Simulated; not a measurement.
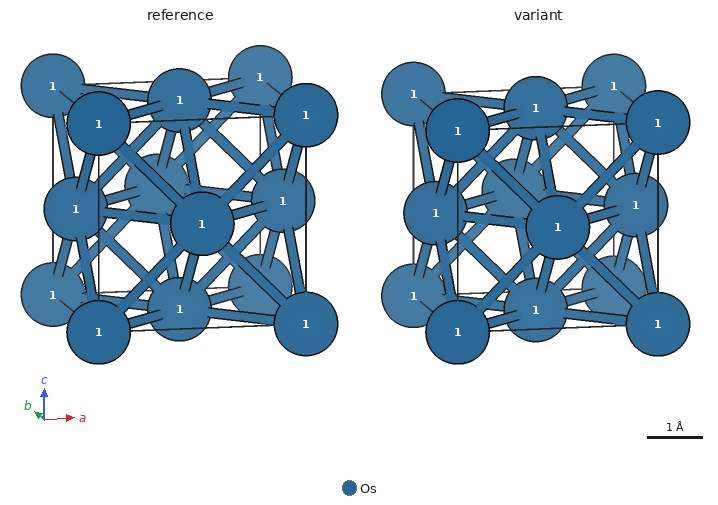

Left: a symmetric starting cell of Os. Right: the same structure after one change, at the same scale. The picture is a ball-and-stick view of the conventional cell (4 times the calculation's cell), seen slightly off an axis. Lengths and directions refer to the drawn axes.

Method: DFT LDA, scalar-relativistic, plane waves, PAW. Set-up: plane-wave cutoff 420 eV; k-point mesh 18 × 18 × 18; occupations gaussian; smearing width 0.1 eV; no spin polarisation.

**What distinguishes the right structure from the left one?**

All lengths are scaled by −3.4 % (volume −9.8 %), the atoms keeping their fractional coordinates. No relaxation follows. The starting cell wasn't computed here and needn't be at equilibrium, so the pressure needn't be due to the change alone.

**What does the change do?**

The pressure is 16.3 GPa (not all of it need come from the change, since the unchanged cell can be under pressure at this level too). All forces vanish by symmetry. Near-neighbour distances before and after: Os–Os 2.751 → 2.658 Å. The space group stays Fm-3m (No. 225).

Cost: the LDA single point behind this took 3.9 s of wall time on one thread (processor not recorded). Command: `dft run input.yaml --threads 1 --pin off --max-ram 1331MiB --backend cpu --events-out ev --progress --plain --runs-dir out`. The program was a development build.
